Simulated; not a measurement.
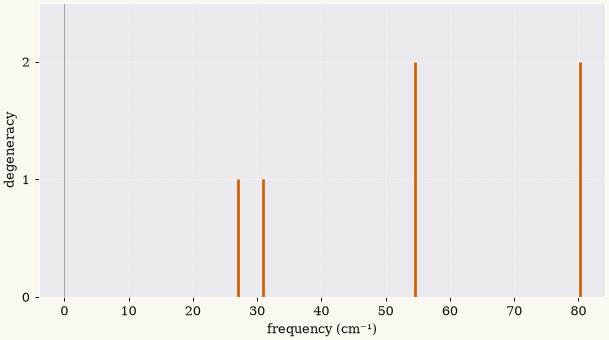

Plotted: zone-centre optical phonon frequencies (the three acoustic modes are left out).

Method: harmonic phonon frequencies at the zone centre with atoms at rest in the given cell, without the long-range term of polar modes, the three translations left out, imaginary frequencies are negative; plane waves with PAW datasets, Γ-centred k mesh. Level: LDA, no spin polarisation.

### For which of these solids was it computed?
A. TlBi₂, P6/mmm (No. 191), 29.7 Å³/atom
B. Ta₂C, P-3m1 (No. 164), 13.4 Å³/atom
C. SnAu, P6_3/mmc (No. 194), 22.0 Å³/atom

A, TlBi₂: modes from 27.1 to 80.2 cm⁻¹. The others give: SnAu, modes from 55.1 to 165.9 cm⁻¹; Ta₂C, modes from 130.3 to 674.0 cm⁻¹.

For SnAu, limits of the calculation: metal sensitive to the k mesh.

For Ta₂C, limits of the calculation: metal sensitive to the k mesh.

For TlBi₂, limits of the calculation: metal sensitive to the k mesh.

Cost: 3 timed runs behind this (LDA phonon) took 4.5 to 5.8 min of wall time each, on 1 to 2 threads of Arm Neoverse V1 or Arm Neoverse V2. The hosts were shared, and the program was a development build.
